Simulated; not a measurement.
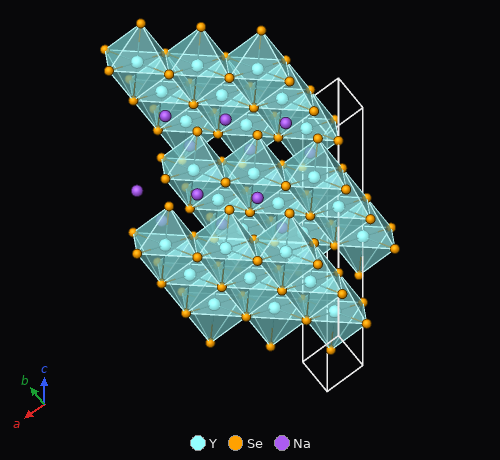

Polyhedra are drawn about Y (bonds: Se–Y below 3.2 Å); other atoms are plain spheres.

System NaYSe₂ (space group R-3m, No. 166); source of the atomic positions: the input geometry of an electronic-structure calculation (not necessarily at equilibrium).

### What figure surrounds each Y atom, and what does it share with the other drawn polyhedra?

Y: YSe6 octahedron, sharing edges with six neighbours.

### How do these polyhedra hang together as a whole?

They form layers of edge-sharing octahedra parallel to (001). Their corner atoms also have Na as close neighbours (those links are not drawn).

### How far apart are the centres of linked polyhedra?

Centre to centre across a shared edge: 4.12 Å.

The PBE single point behind this (16 atoms in its input) took 7.8 s of wall time on 4 threads (processor not recorded). The program was a development build.
